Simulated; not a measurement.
System: CdNi3N, space group Pm-3m (No. 221), 5 atoms in the cell, a database entry, rescaled.

```cif
data_structure
_symmetry_space_group_name_H-M 'Pm-3m'
_symmetry_Int_Tables_number 221
_cell_length_a 3.8487
_cell_length_b 3.8487
_cell_length_c 3.8487
_cell_angle_alpha 90.000
_cell_angle_beta 90.000
_cell_angle_gamma 90.000
_cell_volume 57.01
loop_
_atom_site_label
_atom_site_type_symbol
_atom_site_symmetry_multiplicity
_atom_site_Wyckoff_symbol
_atom_site_fract_x
_atom_site_fract_y
_atom_site_fract_z
_atom_site_occupancy
Cd1 Cd 1 a 0.00000 0.00000 0.00000 1
Ni1 Ni 3 c 0.00000 0.50000 0.50000 1
N1 N 1 b 0.50000 0.50000 0.50000 1
```

Level of theory: DFT with PBE, PAW plane waves, spin-orbit coupling, 7×7×7 k mesh, 420 eV cutoff, Gaussian smearing of 0.038 eV.

What Bader charges does it give?

The Bader charges are Ni +0.32 e, Cd +0.22 e and N −1.19 e. Summed over the cell, Ni gives up most (1.0 e) and N takes most (1.2 e). Cd has the largest basins, 15.9 Å³ on average, and N the smallest, 8.2 Å³.

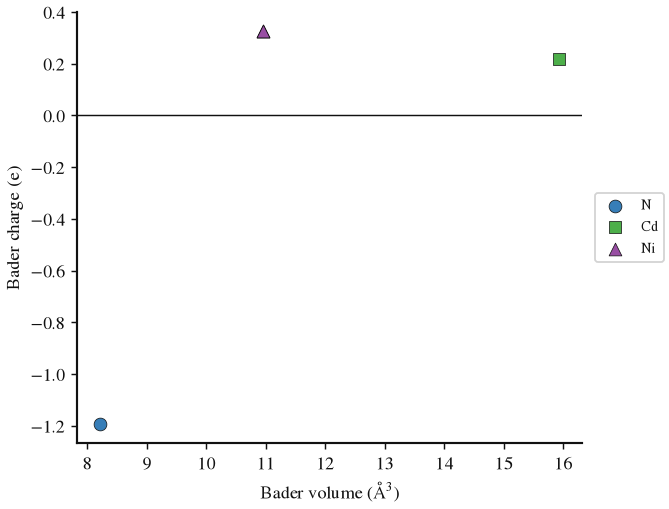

Bader charges of the atoms (positive: electrons lost), against the volumes of their basins.

Cost: the run behind this (5 atoms in its input) took 36 s on 2 threads (processor not recorded). The program was a development build.
